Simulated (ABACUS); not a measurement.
Band-structure run of Cs (part 1 of 2)

System: Cs (Im-3m, 1 atom in the cell).
Method: Kohn-Sham DFT of a periodic cell, r2SCAN, SG15 ONCV 1.2 PBE, no spin polarisation (ABACUS 3.10.1).

The structure derives from a Materials Project entry.

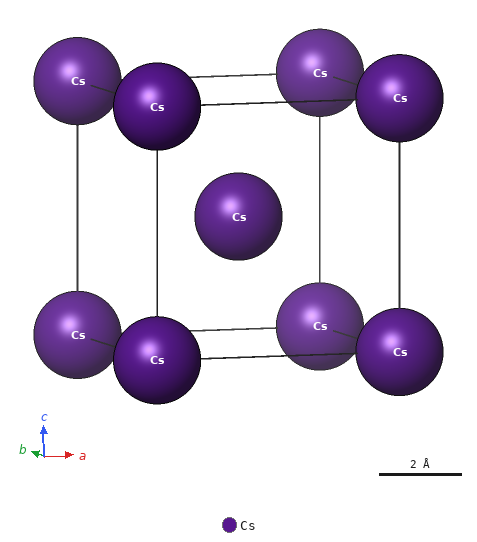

Fig. 1: The structure as given in the input (spheres-only view of the cell 2 times as large as that of the calculation, set on its symmetry axes, seen slightly off an axis).

## Summary

```tsv
quantity	value
outcome	converged
space group (tolerance 0.01 Å)	Im-3m (229)
electrons treated	9
free energy	−549.6858 eV
Fermi energy of the self-consistent step	2.071 eV
gap on the k-point mesh	none (metallic)
pressure	0.04 GPa
largest force (length of the vector)	under 0.001 eV/Å
hardware	4 threads of AMD EPYC (Zen 4), 16 GiB of memory available, shared host
```

## Input
```python
"""ABACUS run from a structure file: ASE reads it, the script writes STRU, KPT and INPUT."""
import re
import subprocess
from ase.io import read
from ase.units import Bohr

atoms = read("Cs.cif")
atoms = atoms[(-atoms.numbers).argsort(kind="stable")]  # ABACUS lists atoms element by element
pseudo = {'Cs': 'Cs_ONCV_PBE-1.2.upf'}
orbital = {}
magmoms = None
kmesh = [4, 4, 4]
params = {
    'suffix': 'Cs',
    'calculation': 'scf',
    'basis_type': 'pw',
    'pseudo_dir': './',
    'symmetry': 1,
    'dft_functional': 'MGGA_X_R2SCAN+MGGA_C_R2SCAN',
    'ecutwfc': 69,
    'pseudo_rcut': 10,
    'nspin': 1,
    'nbands': 15,
    'ks_solver': 'dav',
    'smearing_method': 'fd',
    'smearing_sigma': 0.00367493,
    'scf_thr': 1e-08,
    'scf_nmax': 100,
    'mixing_type': 'broyden',
    'mixing_beta': 0.7,
    'cal_force': 1,
    'cal_stress': 1,
    'mixing_tau': 1,
    'out_chg': 1,
    'kpar': 4,
}

symbols = atoms.get_chemical_symbols()
elements = list(dict.fromkeys(symbols))
lines = ["ATOMIC_SPECIES"] + [f"{e} {atoms.get_masses()[symbols.index(e)]:.4f} {pseudo[e]}" for e in elements]
if orbital:
    lines += ["", "NUMERICAL_ORBITAL"] + [orbital[e] for e in elements]
lines += ["", "LATTICE_CONSTANT", f"{1 / Bohr:.10f}", "", "LATTICE_VECTORS"]
lines += [" ".join(f"{x:.10f}" for x in v) for v in atoms.cell]
lines += ["", "ATOMIC_POSITIONS", "Direct"]
for e in elements:
    lines += ["", e, "0.0", str(symbols.count(e))]
    for i, p in enumerate(atoms.get_scaled_positions(wrap=False)):
        if symbols[i] == e:
            mag = "" if magmoms is None else " mag " + " ".join(str(x) for x in (magmoms[i] if isinstance(magmoms[i], list) else [magmoms[i]]))
            lines.append(" ".join(f"{x:.10f}" for x in p) + " 1 1 1" + mag)
open("STRU", "w").write("\n".join(lines) + "\n")
open("KPT", "w").write("K_POINTS\n0\nGamma\n%d %d %d 0 0 0\n" % tuple(kmesh))
open("INPUT", "w").write("INPUT_PARAMETERS\n" + "".join(f"{k:<20s}{v}\n" for k, v in params.items()))

done = subprocess.run(['mpirun', '-np', '4', 'abacus'])
if done.returncode:
    raise SystemExit(done.returncode)
log = open("OUT.Cs/running_scf.log").read()
print("final energy (eV):", re.findall(r"FINAL_ETOT_IS (\S+)", log))
```

## File Cs.cif
```
data_Cs
_cell_length_a 5.41866044
_cell_length_b 5.41866044
_cell_length_c 5.41866044
_cell_angle_alpha 109.47122063
_cell_angle_beta 109.47122063
_cell_angle_gamma 109.47122063
_space_group_name_H-M_alt 'P1'
_space_group_name_Hall 'P 1'
_space_group_IT_number 1
loop_
_space_group_symop_operation_xyz
'x,y,z'
loop_
_atom_site_label
_atom_site_type_symbol
_atom_site_symmetry_multiplicity
_atom_site_Wyckoff_symbol
_atom_site_fract_x
_atom_site_fract_y
_atom_site_fract_z
_atom_site_occupancy
Cs1 Cs 1 a 0.0000000000 0.0000000000 0.0000000000 1
```

## File INPUT
```
INPUT_PARAMETERS
suffix              Cs
calculation         scf
basis_type          pw
pseudo_dir          ./
symmetry            1
dft_functional      MGGA_X_R2SCAN+MGGA_C_R2SCAN
ecutwfc             69
pseudo_rcut         10
nspin               1
nbands              15
ks_solver           dav
smearing_method     fd
smearing_sigma      0.00367493
scf_thr             1e-08
scf_nmax            100
mixing_type         broyden
mixing_beta         0.7
cal_force           1
cal_stress          1
mixing_tau          1
out_chg             1
kpar                4
```

## File STRU
```
ATOMIC_SPECIES
Cs 132.9055 Cs_ONCV_PBE-1.2.upf

LATTICE_CONSTANT
1.8897261258

LATTICE_VECTORS
5.4186604400 0.0000000000 0.0000000000
-1.8062201463 5.1087620562 0.0000000000
-1.8062201463 -2.5543810273 4.4243177231

ATOMIC_POSITIONS
Direct

Cs
0.0
1
0.0000000000 0.0000000000 0.0000000000 1 1 1
```

## File KPT
```
K_POINTS
0
Gamma
4 4 4 0 0 0
```

Run as:
```bash
OMP_NUM_THREADS=1 python run_abacus.py > log
```

## The program's output
```
ABACUS v3.10.1

               Atomic-orbital Based Ab-initio Computation at UStc

 ------------------------------------------------------------------------------------

 READING GENERAL INFORMATION
                           global_out_dir = OUT.Cs/
                           global_in_card = INPUT
                               pseudo_dir = ./
                              orbital_dir =
                                    DSIZE = 4
                                    GSIZE = 1

 READING UNITCELL INFORMATION
                                    ntype = 1
                  lattice constant (Bohr) = 1.88973
              lattice constant (Angstrom) = 1

 READING ATOM TYPE 1
                               atom label = Cs
                      L=0, number of zeta = 1
                      L=1, number of zeta = 1
                      L=2, number of zeta = 1
             number of atom for this type = 1

                        TOTAL ATOM NUMBER = 1
DIRECT COORDINATES
    atom                   x                   y                   z     mag                  vx                  vy                  vz
taud_Cs1            0.0000000000        0.0000000000        0.0000000000  0.0000        0.0000000000        0.0000000000        0.0000000000

                          Volume (Bohr^3) = 826.515
                             Volume (A^3) = 122.477

 Lattice vectors: (Cartesian coordinate: in unit of a_0)
             +5.41866                  +0                  +0
             -1.80622            +5.10876                  +0
             -1.80622            -2.55438            +4.42432
 Reciprocal vectors: (Cartesian coordinate: in unit of 2 pi/a_0)
            +0.184547          +0.0652474           +0.113012
                   -0           +0.195742           +0.113012
                   +0                  -0           +0.226024
 The esolver type has been set to : ksdft_pw

                PAO radial cut off (Bohr) = 10

 Read in pseudopotential file is Cs_ONCV_PBE-1.2.upf
                     pseudopotential type = NC
          exchange-correlation functional = PBE
                 nonlocal core correction = 0
                        valence electrons = 9
                                     lmax = 2
                           number of zeta = 0
                     number of projectors = 6
                           L of projector = 0
                           L of projector = 0
                           L of projector = 1
                           L of projector = 1
                           L of projector = 2
                           L of projector = 2
 XC functional updated to : MGGA_X_R2SCAN+MGGA_C_R2SCAN
          exchange-correlation functional = MGGA_X_R2SCAN+MGGA_C_R2SCAN
     initial pseudo atomic orbital number = 0

 SETUP THE ELECTRONS NUMBER
            electron number of element Cs = 9
      total electron number of element Cs = 9
            AUTOSET number of electrons:  = 9
                           occupied bands = 5
                                   NBANDS = 15
                                   NLOCAL = 9

%%%%%%%%%%%%%%%%%%%%%%%%%%%%%%%%%%%%%%%%%%%%%%%%%%%%%%%%%%%%%%%%%%%%%%%%%%%%%%%%%%%%%%%%%%%%%%%%%%%%%%%%%%
 Warning: the number of valence electrons in pseudopotential > 1 for Cs: [Xe] 6s1
 Pseudopotentials with additional electrons can yield (more) accurate outcomes, but may be less efficient.
 If you're confident that your chosen pseudopotential is appropriate, you can safely ignore this warning.
%%%%%%%%%%%%%%%%%%%%%%%%%%%%%%%%%%%%%%%%%%%%%%%%%%%%%%%%%%%%%%%%%%%%%%%%%%%%%%%%%%%%%%%%%%%%%%%%%%%%%%%%%%

 SETUP THE PLANE WAVE BASIS
 energy cutoff for charge/potential (unit:Ry) = 276
            fft grid for charge/potential = [ 60, 60, 60 ]
                        fft grid division = [ 1, 1, 1 ]
        big fft grid for charge/potential = [ 60, 60, 60 ]
                                     nbxx = 216000
                                     nrxx = 216000

 SETUP PLANE WAVES FOR CHARGE/POTENTIAL
                    number of plane waves = 63859
                         number of sticks = 2171

 PARALLEL PW FOR CHARGE/POTENTIAL
     PROC   COLUMNS(POT)             PW
        1           2171          63859
 --------------- sum -------------------
        1           2171          63859
                            number of |g| = 504
                                  max |g| = 24.9303
                                  min |g| = 0

----------- Double Check Mixing Parameters Begin ------------
mixing_type: broyden
mixing_beta: 0.7
mixing_gg0: 1
mixing_gg0_min: 0.1
mixing_ndim: 8
----------- Double Check Mixing Parameters End ------------

 LATTICE VECTORS: (CARTESIAN COORDINATE: IN UNIT OF A0)
             +5.41866                  +0                  +0
             -1.80622            +5.10876                  +0
             -1.80622            -2.55438            +4.42432
                       right hand lattice = 1
                                   NORM_A = 5.41866
                                   NORM_B = 5.41866
                                   NORM_C = 5.41866
                           ALPHA (DEGREE) = 109.471
                           BETA  (DEGREE) = 109.471
                           GAMMA (DEGREE) = 109.471

 The lattice vectors have been changed (STRU_SIMPLE.cif)

(for optimal symmetric configuration:)
                             BRAVAIS TYPE = 2
                     BRAVAIS LATTICE NAME = 02. Cubic I (body-centered)
                                    ibrav = 2
                                    IBRAV = 2
                                  BRAVAIS = BODY CENTERED CUBIC
                       LATTICE CONSTANT A = 6.25693
Original cell was already a primitive cell.
                        ROTATION MATRICES = 48
              PURE POINT GROUP OPERATIONS = 48
                   SPACE GROUP OPERATIONS = 48
                              POINT GROUP = O_h
               POINT GROUP IN SPACE GROUP = O_h

 SETUP K-POINTS
                                    nspin = 1
                   Input type of k points = Monkhorst-Pack(Gamma)
                                   nkstot = 64
                       right hand lattice = 1
(for reciprocal lattice: )
                             BRAVAIS TYPE = 3
                     BRAVAIS LATTICE NAME = 03. Cubic F (face-centered)
                                    ibrav = 3
                       right hand lattice = 1
(for k-lattice: )
                             BRAVAIS TYPE = 3
                     BRAVAIS LATTICE NAME = 03. Cubic F (face-centered)
                                    ibrav = 3
                       right hand lattice = 1
                        ROTATION MATRICES = 48
                               nkstot_ibz = 8
K-POINTS REDUCTION ACCORDING TO SYMMETRY
     IBZ    DIRECT_X    DIRECT_Y    DIRECT_Z  WEIGHT  ibz2bz
       1  0.00000000  0.00000000  0.00000000  0.0156       0
       2 -0.25000000  0.25000000  0.00000000  0.1875       1
       3  0.50000000  0.50000000  0.00000000  0.0938       2
       4  0.50000000  0.25000000  0.25000000  0.3750       5
       5  0.25000000  0.25000000  0.25000000  0.0312      21
       6  0.25000000  0.25000000 -0.25000000  0.0938      23
       7  0.50000000  0.50000000  0.25000000  0.1875      26
       8  0.50000000  0.50000000  0.50000000  0.0156      42

                               nkstot now = 8
[... K-POINTS DIRECT COORDINATES: 8 rows ...]

           k-point number in this process = 2
       minimum distributed K point number = 2
[... stars of the k points ...]

[... K-POINTS CARTESIAN COORDINATES: 2 rows ...]

[... K-POINTS DIRECT COORDINATES: 2 rows ...]

 SETUP PLANE WAVES FOR WAVE FUNCTIONS
     energy cutoff for wavefunc (unit:Ry) = 69
              fft grid for wave functions = [ 60, 60, 60 ]
                    number of plane waves = 8583
                         number of sticks = 561

 PARALLEL PW FOR WAVE FUNCTIONS
     PROC   COLUMNS(POT)             PW
        1            561           8583
 --------------- sum -------------------
        1            561           8583

 SETUP NONLOCAL PSEUDOPOTENTIALS IN PLANE WAVE BASIS
 Cs non-local projectors:
 projector 1 L=0
 projector 2 L=0
 projector 3 L=1
 projector 4 L=1
 projector 5 L=2
 projector 6 L=2
      TOTAL NUMBER OF NONLOCAL PROJECTORS = 18
```
